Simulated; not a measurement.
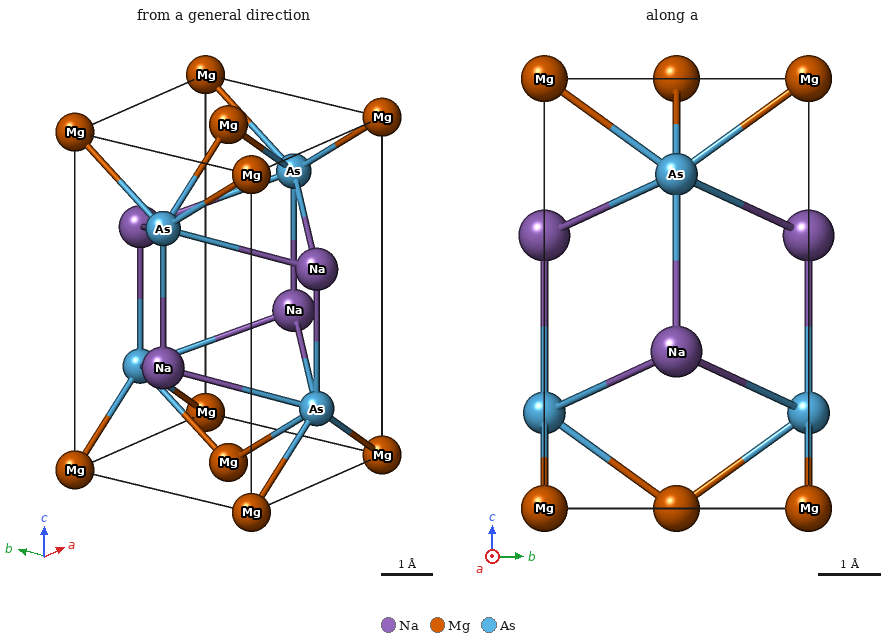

The figure gives a ball-and-stick picture of the atoms, viewed from a general direction and along the a axis. Thin lines show the conventional unit cell, with boundary atoms drawn in all their periodic places.

> Count the atoms and give the formula.

NaMgAs. The cell holds 2 Na, 2 Mg, 2 As, counting shared atoms by their share.

> Which of the Bravais lattices applies?

Primitive tetragonal.

> Describe the bonded network.

With all bonds counted the structure is a three-dimensional framework. Leaving out the bonds to Na, what remains is MgAs layers parallel to (001).

It derives from a structure based on an entry of the Crystallography Open Database. It was relaxed at fixed volume with the program, DFT PBE, scalar-relativistic, plane waves, PAW.

The PBE fixed-volume relaxation behind this (6 atoms in its input) needed 38 s (wall time) on one thread of Arm Neoverse V1. The host was shared with other jobs. The program was a development build.
